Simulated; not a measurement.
# ZrO2 (Fm-3m): equation of state with a fit in Python

Where is the equilibrium volume of ZrO2 (Fm-3m), and how stiff is it? The task is an equation of state with a fit, for ZrO2 (Fm-3m).

The COD entry's cell or inner coordinates are ideal or old and differ from later refinements, so a difference from it is no clean test against experiment.

Computed with an electronic-structure code, driven from Python. Level of theory: DFT PBEsol, plane waves, PAW.

## 1. The system

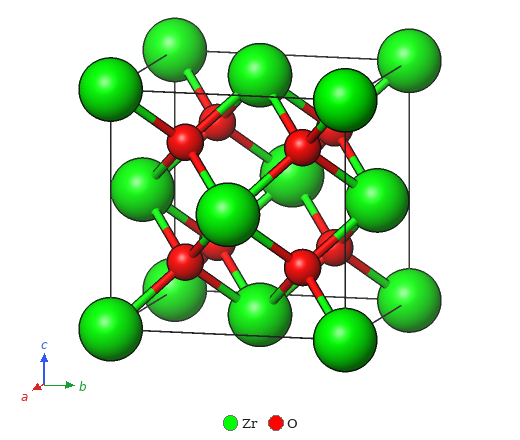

The structure that the script starts from, seen slightly off an axis (zirconium green, oxygen red). The cell is the conventional one. Atoms on cell faces are repeated.

No structure file is read: the coordinates are typed or built in the script.

## 2. Script

The input, eos.py:

```python
"""Energy against volume for ZrO2, with a fit."""

import warnings

import dft
import numpy as np
from scipy.optimize import curve_fit

VECTORS = np.array([
    [0.0, 2.535, 2.535],
    [2.535, 0.0, 2.535],
    [2.535, 2.535, 0.0],
])
SITES = [
    ("Zr", [0.0, 0.0, 0.0]),
    ("O", [0.25, 0.25, 0.25]),
    ("O", [0.75, 0.75, 0.75]),
]


def make_crystal(cell):
    crystal = dft.Crystal(lattice=dft.Lattice.of(cell))
    for symbol, position in SITES:
        crystal = crystal.atom(symbol, position)
    return crystal

def vinet(v, e0, v0, b0, b1):
    eta = (v / v0) ** (1 / 3)
    return e0 + 2 * b0 * v0 / (b1 - 1) ** 2 * (2 - (5 + 3 * b1 * (eta - 1) - 3 * eta) * np.exp(-1.5 * (b1 - 1) * (eta - 1)))

warnings.simplefilter("ignore", dft.DeckWarning)

# scale the volume, keep shape and fractions
volumes, energies = [], []
for scale in np.linspace(0.94, 1.06, 7):
    cell = VECTORS * scale ** (1 / 3)
    model = make_crystal(cell).calculation()
    model = model.functional(dft.Functional.PBESOL)
    model = model.basis(21 * dft.Ha)
    model = model.occupations("fixed")
    model = model.kpoints(6, 6, 6)
    data = model.run().report
    volumes.append(abs(np.linalg.det(cell)) / len(SITES))
    energies.append(data["free_energy_ev"] / len(SITES))
    print(f"V = {volumes[-1]:8.4f} A^3/atom  F = {energies[-1]:.5f} eV/atom")

guess = (min(energies), volumes[int(np.argmin(energies))], 0.5, 4.5)
(e0, v0, b0, b1), _ = curve_fit(vinet, np.array(volumes), np.array(energies), p0=guess, maxfev=20000)
print(f"Vinet fit: V0 = {v0:.4f} A^3/atom, B0 = {160.21766 * b0:.1f} GPa, B1 = {b1:.2f}")
print("largest residual", round(1000 * float(np.abs(vinet(np.array(volumes), e0, v0, b0, b1) - energies).max()), 3), "meV/atom")
```

## 3. What the engine is handed

The package turns the script's settings into the engine's input (first run):

```yaml
crystal:
  lattice:
    - [0.0, 2.4832507855939485, 2.4832507855939485]
    - [2.4832507855939485, 0.0, 2.4832507855939485]
    - [2.4832507855939485, 2.4832507855939485, 0.0]
  atoms:
    - { symbol: Zr, position: [0.0, 0.0, 0.0] }
    - { symbol: O, position: [0.25, 0.25, 0.25] }
    - { symbol: O, position: [0.75, 0.75, 0.75] }
basis:
  ecutwfc: 571.4391111657479
kpoints:
  mp_grid:
    grid: [6, 6, 6]
hamiltonian:
  xc: pbesol
scf:
  occupations:
    method: fixed
```

## 4. Running it

The run is started by

```
python eos.py
```

What it wrote:

```text
V =  10.2087 A^3/atom  F = -1751.84951 eV/atom
V =  10.4259 A^3/atom  F = -1751.86778 eV/atom
V =  10.6431 A^3/atom  F = -1751.87766 eV/atom
V =  10.8603 A^3/atom  F = -1751.87998 eV/atom
V =  11.0775 A^3/atom  F = -1751.87549 eV/atom
V =  11.2947 A^3/atom  F = -1751.86487 eV/atom
V =  11.5119 A^3/atom  F = -1751.84873 eV/atom
Vinet fit: V0 = 10.8222 A^3/atom, B0 = 254.6 GPa, B1 = 4.22
largest residual 0.003 meV/atom
```

Run time: 5.6 s. Hardware: 1 thread of Arm Neoverse V1, shared host; peak memory 0.4 GiB.

## 5. Inputs of later runs

The engine's inputs for some of the other runs:

Run 2, against run 1:

```diff
@@ -3,3 +3,3 @@
-    - [0.0, 2.4832507855939485, 2.4832507855939485]
-    - [2.4832507855939485, 0.0, 2.4832507855939485]
-    - [2.4832507855939485, 2.4832507855939485, 0.0]
+    - [0.0, 2.5007390433710968, 2.5007390433710968]
+    - [2.5007390433710968, 0.0, 2.5007390433710968]
+    - [2.5007390433710968, 2.5007390433710968, 0.0]
```

Run 3, against run 1:

```diff
@@ -3,3 +3,3 @@
-    - [0.0, 2.4832507855939485, 2.4832507855939485]
-    - [2.4832507855939485, 0.0, 2.4832507855939485]
-    - [2.4832507855939485, 2.4832507855939485, 0.0]
+    - [0.0, 2.5179860645414465, 2.5179860645414465]
+    - [2.5179860645414465, 0.0, 2.5179860645414465]
+    - [2.5179860645414465, 2.5179860645414465, 0.0]
```

Run 4, against run 1:

```diff
@@ -3,3 +3,3 @@
-    - [0.0, 2.4832507855939485, 2.4832507855939485]
-    - [2.4832507855939485, 0.0, 2.4832507855939485]
-    - [2.4832507855939485, 2.4832507855939485, 0.0]
+    - [0.0, 2.535, 2.535]
+    - [2.535, 0.0, 2.535]
+    - [2.535, 2.535, 0.0]
```

## 6. Run by run

One row for each of the 7 runs:

| run | volume (Å³/atom) | energy from run 4 (meV/atom) | gap on the mesh (eV) | SCF cycles | CPU time (s) |
| --- | --- | --- | --- | --- | --- |
| 1 | 10.209 | 30.46 | 3.48 | 6 | 0.65 |
| 2 | 10.426 | 12.19 | 3.43 | 6 | 0.53 |
| 3 | 10.643 | 2.32 | 3.37 | 6 | 0.53 |
| 4 | 10.860 | 0.00 | 3.32 | 6 | 0.54 |
| 5 | 11.078 | 4.49 | 3.27 | 6 | 0.57 |
| 6 | 11.295 | 15.10 | 3.22 | 6 | 0.57 |
| 7 | 11.512 | 31.24 | 3.16 | 6 | 0.56 |

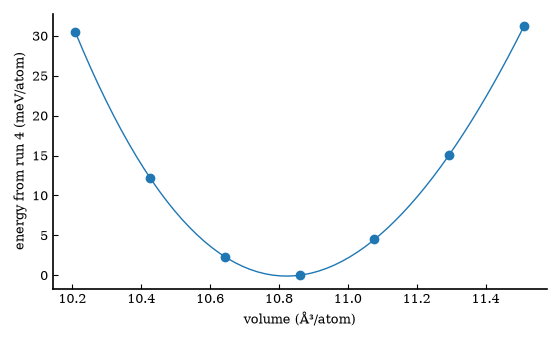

Energy against volume; the line is a third-order Birch-Murnaghan fit.

## 7. What came out

| quantity | value |
| --- | --- |
| runs compared | 7 |
| range of energy | 31.24 meV/atom |
| lowest point, volume (Å³/atom) | 10.860 |
| equilibrium volume (fit) | 10.82 Å³/atom |
| bulk modulus (fit) | 254 GPa |

**Reading.** A third-order Birch-Murnaghan fit through the 7 points (the script's own form differs a little) has its minimum at 10.82 Å³ an atom, 0.4 % below the typed cell, with a bulk modulus of 254 GPa and dB/dP = 4.2. From that minimum the energy rises by 30.6 meV an atom on the compressed side and 31.3 meV on the expanded side. Spin is left out of this run. Of the deposited cell: the entry's cell lengths or inner coordinates differ somewhat from later room-temperature determinations.
